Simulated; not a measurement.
System: Al16CuN16 (cell charge +1, with a compensating background) (cell with a defect).

```xyz
33
Lattice="3.1302 -5.4217 0.0000 -6.2604 0.0000 0.0000 0.0000 0.0000 -10.0361" Properties=species:S:1:pos:R:3 pbc="T T T"
Al   -0.0030   -1.8071   -2.5363
Al   -0.0030   -1.8935   -7.4421
Al    1.5620   -4.5176   -2.5363
Al    1.4870   -4.4742   -7.4418
Al   -3.1333   -1.8067   -2.5968
Al   -3.1334   -1.8067   -7.5028
Al   -1.5678   -4.5173   -2.5363
Al   -1.4929   -4.4742   -7.4422
Al   -1.6220   -0.9344   -0.1178
Al   -1.5699   -0.9041   -5.0095
Al   -0.0029   -3.6140   -0.0214
Al   -0.0030   -3.6140   -4.9648
Al   -4.6448   -0.9341   -0.1176
Al   -4.6969   -0.9040   -5.0095
Al   -3.1331   -3.5518   -0.1178
Al   -3.1332   -3.6121   -5.0095
N    -0.0031   -1.8139   -0.6190
N    -0.0031   -1.8169   -5.5809
N     1.5561   -4.5142   -0.6190
N     1.5533   -4.5126   -5.5808
N    -3.1334   -1.8067   -0.6919
N    -3.1333   -1.8067   -5.6040
N    -1.5619   -4.5140   -0.6191
N    -1.5593   -4.5124   -5.5809
N    -1.5631   -0.9003   -3.1113
N    -1.6095   -0.9272   -8.1193
N    -0.0028   -3.6140   -3.0880
N    -0.0028   -3.6140   -8.1346
N    -4.7035   -0.9002   -3.1113
N    -4.6572   -0.9268   -8.1197
N    -3.1332   -3.6198   -3.1113
N    -3.1330   -3.5662   -8.1194
Cu    3.1267   -5.4210   -8.7608
```

Computed without spin polarisation.

These are results of DFT PBE, scalar-relativistic, plane waves, PAW, not measurements.

What can the converged valence pseudo-density and electron localisation function tell about the bonding?

Answer. Al–N (1.86 Å): ρ at the midpoint is about 0.72 e/Å³; the ELF peaks at about 0.85 between the atoms.
Cu–N (1.96 Å): ρ at the midpoint is about 0.68 e/Å³; the ELF peaks at about 0.75 in the valence shell of N, 0.6 Å from its nucleus, and is about 0.20 at the midpoint.
Al–Cu (2.31 Å): ρ at the midpoint is about 0.35 e/Å³; the ELF is about 0.30 at the midpoint; no localised pair shows between them.
Al–N (1.89 Å): the density is about 0.68 e/Å³ at the midpoint; the ELF peaks at about 0.90 between the atoms: a polar covalent bond.

Metal or insulator at this level of theory?

Answer. It is gapped, with a Kohn–Sham gap of 3.1 eV at the computed k-points, an upper bound to the gap of this method.

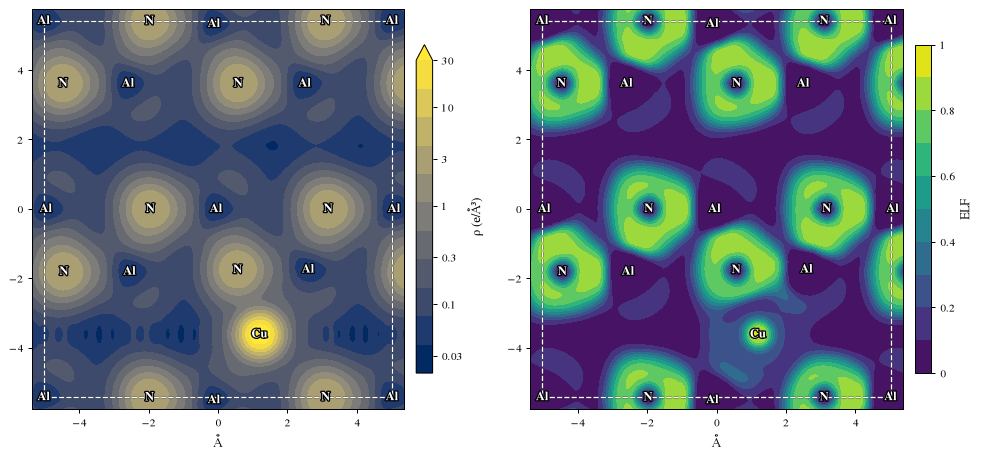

Computed valence pseudo-density and electron localisation function on the (110) plane of the calculation cell, in this order. 

Core electrons are frozen (PAW), and the valence fields are smoothed inside the atomic spheres.

A run of the PBE relaxation behind this (33 atoms in its input) took 62 s (wall time) on 4 threads of Arm Neoverse N1, with a peak memory of 1.2 GiB. Launch command: `dft run input.yaml --threads 4 --pin off --max-ram 8192MiB --backend cpu --events-out ev --progress --plain --runs-dir out`. The host was shared with other jobs. The program was a development build.
